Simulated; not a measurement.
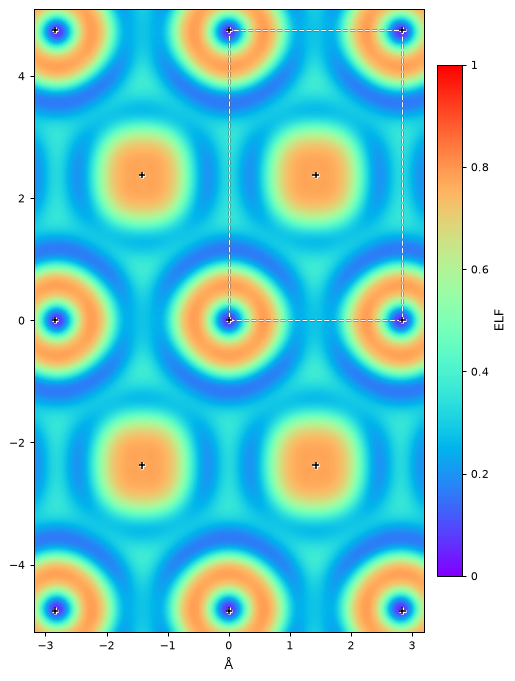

The ELF on a plane through atoms (crosses mark nuclei in the plane).

All numbers below come from an electronic-structure code, DFT, r2SCAN, PAW with the program's default frozen-core files, scalar-relativistic.

Candidates:
A. NbRh, a = 2.84 Å, b = 2.84 Å, c = 3.81 Å, α = 90.00°, β = 90.00°, γ = 90.00°. Space group P4/mmm; computed pressure about 4 GPa in this cell; the program warned that a starting moment wasn't kept; spin-polarised, but the moments vanished.
B. MoPt, a = 2.82 Å, b = 2.82 Å, c = 4.53 Å, α = 90.00°, β = 90.00°, γ = 120.00°. Space group P-6m2; a cell that goes back to a database of computed crystals (as listed there, or changed since), not necessarily the ambient phase; computed pressure about −7 GPa in this cell; the program warned that a starting moment wasn't kept; spin-polarised, but the moments vanished.

Which system is this?

Answer. Candidate A: NbRh on the (101̄) plane of the conventional cell, which holds Nb and Rh. Nb–Rh (2.77 Å): the ELF is about 0.25 at the midpoint; no shared electron pair shows on this line. Rh–Rh (2.84 Å): the ELF is about 0.35 at the midpoint.

Timing: of two timed runs behind this (inputs of 2 atoms), the shorter took 95 s of wall time and the longer 1.9 min, on one thread of Arm Neoverse V1 or Arm Neoverse V2. Launch command: `dft run input.yaml --threads 1 --pin off --max-ram 3072MiB --backend cpu --events-out ev --progress --plain --runs-dir out`. The hosts were shared, and the program was a development build.
